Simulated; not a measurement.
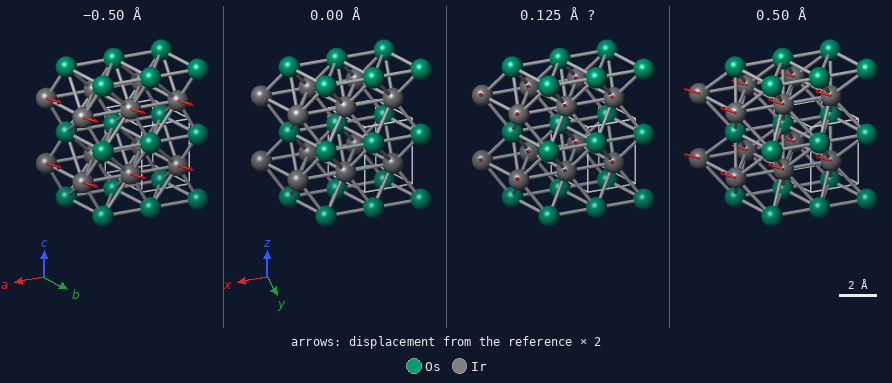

Energy scan for crystalline IrOs (P-6m2), in which the whole Ir sublattice is shifted rigidly, along Cartesian [1 -1 0], all else fixed. Style: ball-and-stick. Shown: the cell of the calculation, repeated 3 × 2 × 2 with one cell outlined, from a free direction. Red arrows: displacements from the reference.

The calculation used an electronic-structure code, DFT PBEsol, scalar-relativistic, plane waves, PAW. Settings: plane-wave cutoff 420 eV; k-point mesh 21 × 21 × 12; occupations gaussian; smearing width 0.15 eV; no spin polarisation. Energies (free energies at the smearing named) are counted from the cell as listed in its source, which wasn't relaxed.

| displacement (Å) | E − E(ref) (meV/cell) |
| --- | --- |
| −0.500 | 804 |
| −0.250 | 213 |
| 0.000 | 0 |
| 0.125 | ? |
| 0.375 | 533 |
| 0.500 | 888 |

> One row is withheld. What is its energy?

A straight line between the two neighbours gives 178 meV/cell. A cubic through the four nearest rows (−0.250, 0.000, 0.375, 0.500) gives, with Lagrange weights, (−0.1000)(213) + (0.7500)(0) + (0.6000)(533) + (−0.2500)(888) = 76 meV/cell. The calculation gives 60 meV/cell, so the cubic is 16 meV/cell too high and the straight line 118 meV/cell too high, as the curve bends upwards here.

The whole profile:

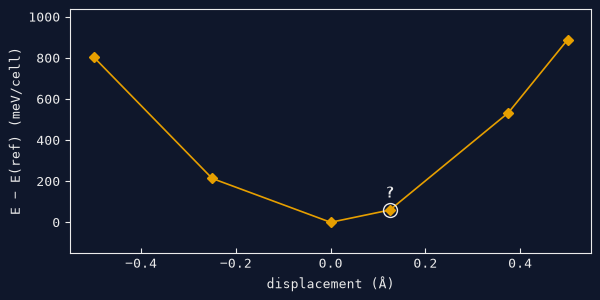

Cost: 6 of the runs behind this (PBEsol single point; inputs of 2 atoms) took 7 to 32 s of wall time each (median 24 s), on one thread (processor not recorded). The program was a development build.
